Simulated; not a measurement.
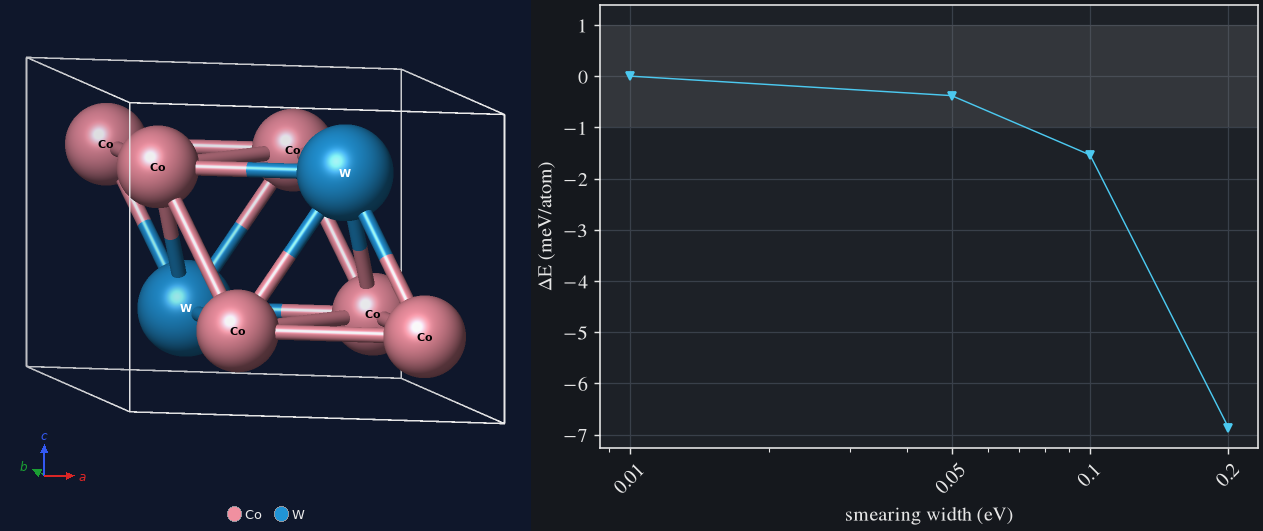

Beside the plot: the structure in its conventional cell.

Convergence test: the smearing width is varied and all else is held.
- system: Co$_{3}$W (P6_3/mmc, 8 atoms in the cell)
- method: DFT PBE, scalar-relativistic, plane waves, PAW; cutoff 420 eV, 6×6×5 k-mesh, collinear spins, Gaussian smearing
ΔE is the free energy less its value at the smallest setting, 0.01 eV.
Dashed lines or grey bands mark the tolerance: 1 meV/atom.
The atoms sit off their equilibrium sites.

### What is enough for the free energy to 1 meV/atom?

The free energy is within 1 meV/atom of the smallest setting's value from 0.05 eV down. It is off by −6.9 meV/atom at 0.2 eV and −1.5 meV/atom at 0.1 eV. The free energy falls with the width because it holds the −TS term of the fractional occupations.

Timing: 4 timed runs behind this (PBE single point; inputs of 8 atoms) needed 48 to 55 s of wall time each, on 2 threads of AMD EPYC (Zen 3). The hosts were shared with other jobs. The program was a development build.
